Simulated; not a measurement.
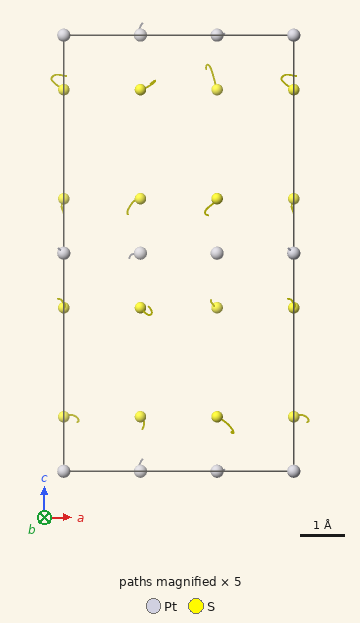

First-principles dynamics of an 18-atom cell of PtS$_{2}$ (set up in P-3m1), 45 fs long. Lines trace each atom's path, in the colour of its element; spheres stand at the starting positions. The excursions are magnified 5 times. Seen along the b axis in the simulation cell.

Level of theory: DFT PBE+D3(BJ), scalar-relativistic, plane waves, PAW. Set-up: plane-wave cutoff 420 eV; k-point mesh 2 × 2 × 2; Fermi-Dirac smearing 0.02 eV; Langevin thermostat (NVT); set temperature 200 K; time step 3 fs; friction 0.005 per fs.

What do the traces tell about the motion?

Answer. In the second half of the run the atoms are, in the root-mean-square, this far from where they began (common drift taken out): S 0.08 Å, Pt 0.04 Å. The run lasts only 45 fs, too short to tell vibration from diffusion.

Run time: the PBE+D3(BJ) dynamics run behind this (18 atoms in its input) took 70 s on 4 threads (processor not recorded). The program was a development build.
